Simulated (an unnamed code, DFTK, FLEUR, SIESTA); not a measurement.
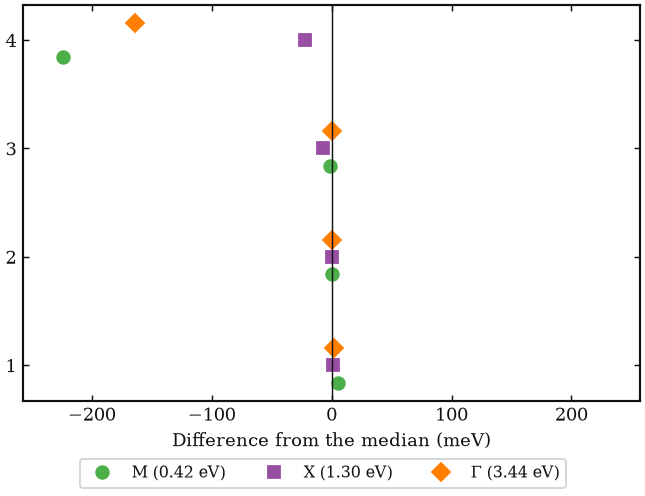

Lowest conduction level at each named k point, counted from the valence-band top at M, for PtS, space group P4_2/mmc, 4 atoms in the cell; a = 3.494 Å, c = 6.116 Å (tetragonal axes). Four programs ran PBEsol (no spin polarisation, no spin-orbit coupling) on the same cell and 8×8×5 k mesh. The plot shows each result less the median of the plane-wave and all-electron runs, which the legend gives.

The programs are the unnamed code, DFTK, FLEUR and SIESTA. Which number lies farthest out, and which program is it likely to be?

Answer. Number 4, off by −224 meV at M; it is SIESTA (local basis). The numbers: 1 the unnamed code; 2 DFTK; 3 FLEUR; 4 SIESTA.

The plane-wave and all-electron programs (unnamed code, DFTK and FLEUR) agree within 9 meV at these points. SIESTA departs by up to −224 meV (at M).

```
program          kind  valence electrons  M (eV)  X (eV)  Γ (eV)
 unnamed  plane waves                 48   0.423   1.301   3.440
   DFTK   plane waves                 48   0.418   1.300   3.438
  FLEUR  all-electron                  –   0.417   1.293   3.438
 SIESTA   local basis                 48   0.194   1.278   3.274
```

Settings. Unnamed-code PAW, 420 eV cutoff, Fermi-Dirac smearing of 0.05 eV (unnamed code). dojo.nc.sr.pbesol.v0_4_1.standard.upf (PBEsol), 1143 eV cutoff, Fermi-Dirac smearing of 0.05 eV (DFTK). all-electron, Fermi-Dirac smearing of 0.05 eV (FLEUR MaX-R8.1 (later development tree)). PseudoDojo 0.4 standard (PBEsol files), Fermi-Dirac smearing of 0.05 eV (SIESTA).

Spin-orbit coupling is left out, which matters for Pt. LDA, GGA and most meta-GGA functionals understate gaps. The cell comes from a database of computed structures, and whether it is the stable form of this composition wasn't checked. The unnamed code: the PAW data sets were made with another functional. SIESTA: the basis of atomic orbitals isn't converged, which shifts gaps and empty levels.

Wall time with 4 atoms in the input: PBEsol band structure in the unnamed code, 8.8 s on one thread. The hosts were shared with other jobs. The unnamed code was a development build.
